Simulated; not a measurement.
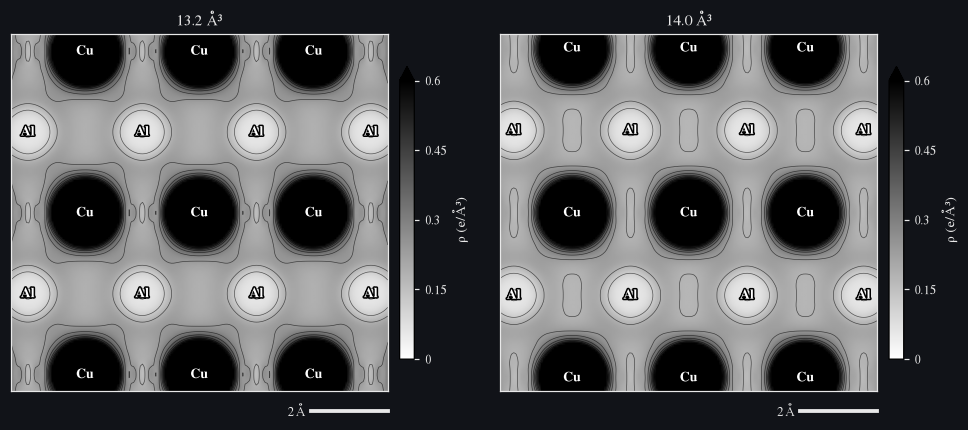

AlCu. The valence charge density (pseudo) of cells scaled evenly to different volumes (given per atom above each panel), on the (011̄) plane of each (indices in the axes of the cell below), at one length scale and on one colour scale.

A structure from a database of computed crystals, not necessarily the ambient phase.

Computed with Kohn-Sham DFT of a periodic cell, LDA, built-in PAW.

Core electrons are frozen (PAW), and the valence fields are smoothed inside the atomic spheres.

The largest cell:

```cif
data_structure
_symmetry_space_group_name_H-M 'P 1'
_symmetry_Int_Tables_number 1
_cell_length_a 3.0370
_cell_length_b 3.0370
_cell_length_c 3.0370
_cell_angle_alpha 90.000
_cell_angle_beta 90.000
_cell_angle_gamma 90.000
_cell_volume 28.01
loop_
_atom_site_label
_atom_site_type_symbol
_atom_site_fract_x
_atom_site_fract_y
_atom_site_fract_z
_atom_site_occupancy
Cu1 Cu 0.50000 0.50000 0.50000 1
Al1 Al 0.00000 0.00000 0.00000 1
```

| volume (Å³/atom) | Al–Cu contact in the plane (Å) | ρ at its midpoint (e/Å³) | pressure (GPa) | 
| --- | --- | --- | --- |
| 13.20 | 2.578 | 0.263 | −6.5 | 
| 13.47 | 2.596 | ? | ? | 
| 14.01 | 2.630 | 0.242 | −11.8 | 

Q: Estimate the missing row, and compare with the calculation.

A: Over the known rows ln ρ falls by 1.60 per Å of Al–Cu distance (the line through the two), which gives 0.256 e/Å³ at 2.596 Å; the calculation gives 0.256 e/Å³. For the pressure, a straight line in volume between the neighbouring rows gives −8.3 GPa; the calculation gives −8.5.

Run times: 3 timed runs behind this (LDA single point; inputs of 2 atoms) needed 0.72 to 0.82 s of wall time each, on 2 threads of Arm Neoverse V1. Launch command: `dft run input.yaml --threads 2 --pin off --max-ram 5632MiB --backend cpu --events-out ev --progress --plain --runs-dir out`. The hosts were shared, and the program was a development build.
